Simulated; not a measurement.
Input

```
crystal:
  lattice:
    - [3.44770319, 0.0, 0.0]
    - [0.0, 2.22836484, 2.95699915]
    - [0.0, -2.22836484, 2.95699915]
  atoms:
    - { symbol: Lu, position: [0.0, 0.99823287, 0.99823287] }
    - { symbol: Ni, position: [0.5, 0.38890523, 0.38890523], spin: 1.0 }
    - { symbol: C, position: [0.5, 0.54479085, 0.85307206] }
    - { symbol: C, position: [0.5, 0.85307206, 0.54479085] }
hamiltonian:
  xc: pbe
  pseudopotentials: { kind: paw }
magnetization:
  spin_polarized: true
kpoints:
  mp_grid: { grid: [8, 8, 8] }
scf:
  occupations: { method: gaussian, width: 0.013 }
output:
  forces: true
  stress: true
  eigenvalues: true
  write_density: true
  write_potential: true
  elf: true
  volumetric_format: npy
```

Launched as:

```sh
dft run input.yaml --threads 2 --pin off --max-ram 5632MiB --backend cpu --events-out ev --progress --plain --runs-dir out
```

Below, planes, directions and counts refer to the conventional cell (a = 3.45 Å, b = 4.46 Å, c = 5.91 Å, α = 90.00°, β = 90.00°, γ = 90.00°).

Space group Amm2; a cell that goes back to a database of computed crystals (as listed there, or changed since), not necessarily the ambient phase; computed pressure about 4 GPa in this cell; the program warned that a starting moment wasn't kept; spin-polarised, but the moments vanished.

These are results of Kohn-Sham DFT of a periodic cell, PBE, built-in PAW, not measurements.

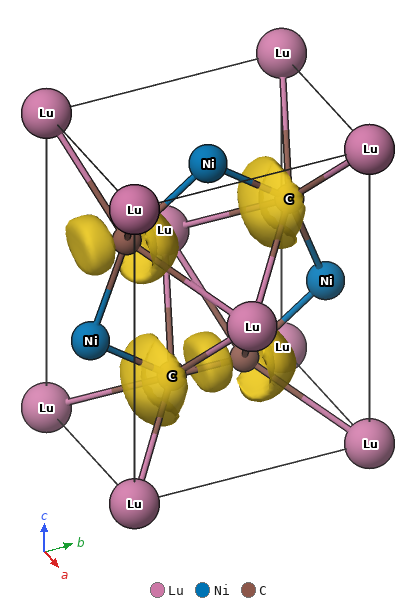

LuNiC₂. Isosurface of the electron localisation function at 0.75 (yellow), seen at an oblique angle. Core shells and regions of very low density are left out. Sticks mark near contacts.

Core electrons are frozen (PAW), and the valence fields are smoothed inside the atomic spheres.

Identify the bonds, lone pairs and shells in this picture.

Answer. The surface consists of two regions between bonded C–C atoms (shared pairs) and four regions wrapped around C (the valence shell of each), counted in one cell of 8 atoms. Any copies at cell faces, edges or corners count once.

Values along some short contacts:
C–C (1.37 Å): the ELF peaks at about 0.90 between the atoms. Ni–C (1.91 Å): the ELF peaks at about 0.85 in the valence shell of C, 0.6 Å from its nucleus, and is about 0.30 at the midpoint.

Run time: the PBE single point behind this (4 atoms in its input) took 10 s (wall time) on 2 threads of AMD EPYC 9R45 (Zen 5), with a peak memory of 0.62 GiB. The host was shared, and the program was a development build.
